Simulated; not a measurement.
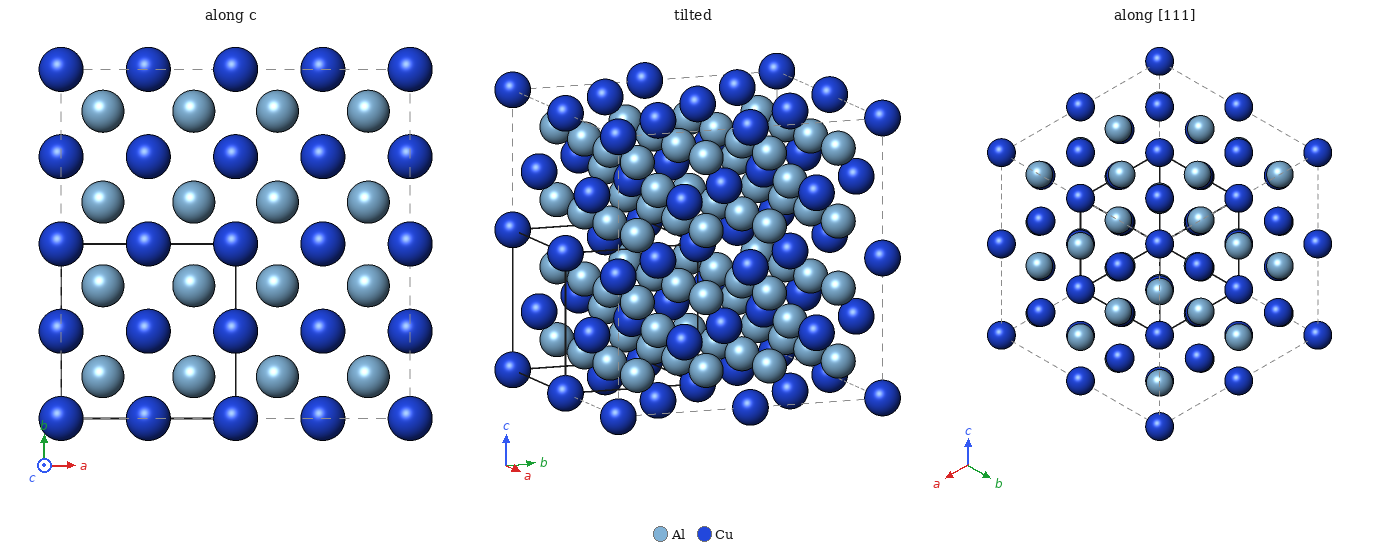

A spheres-only rendering, viewed along the c axis, slightly off an axis and along [111]. 2×2×2 cells are drawn; the solid outline is the simulation cell. Cell: a = 5.783 Å, b = 5.783 Å, c = 5.782 Å, α = 90.00°, β = 90.00°, γ = 90.00°.

Caption:

Formula: Al9Cu4. Within 0.01 Å the space group is Pm-3m (No. 221), primitive cubic. Cell content 9 Al, 4 Cu; Z = 1.

Its origin is a structure listed in the Materials Project, repeated into a supercell with a point defect put in. Later steps of the study changed the cell or its atoms. The program was used for an electronic-structure calculation on it.

A run of the PBE path search behind this needed 29 min on 4 threads of Intel Xeon Platinum 8488C (Sapphire Rapids). Shared host; development build.
